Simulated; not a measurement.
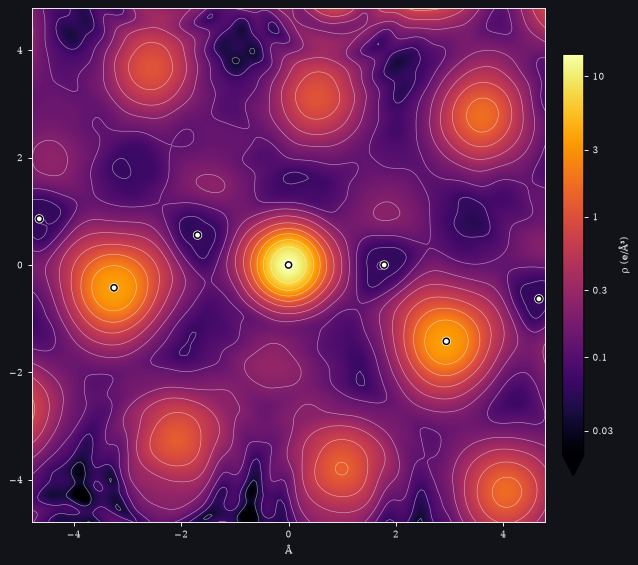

A point defect in Al2GaN3, in a 48-site supercell (relaxed): valence pseudo-density, on a plane through the defect site (centre) and two of its neighbours; periodic copies of the defect may show near the edges. Circles mark nuclei.

Host space group Cm; k mesh 2×2×1, Gaussian smearing of 0.05 eV; spin-polarised. The host cell comes from a database of computed structures, not from a measurement. Periodic copies of the defect are only 6.3 Å apart, so its states may overlap. The defect started at one place with small seeded moments; other sites and spin states weren't tried.

The calculation used DFT PBE, scalar-relativistic, plane waves, PAW.

> Which defect is it: F on a nitrogen site, interstitial Li or an aluminium vacancy?

F on a nitrogen site: the site holds an atom whose density differs from that of its host twins. Counted by group (filled d shells left out), the cell holds 2 valence electrons more than the perfect one, and no moment.

Run times: 2.1 min (neutral defect) and 3.3 s (perfect supercell), on 4 threads of Intel(R) Xeon(R) 6975P-C (Granite Rapids) (shared host).
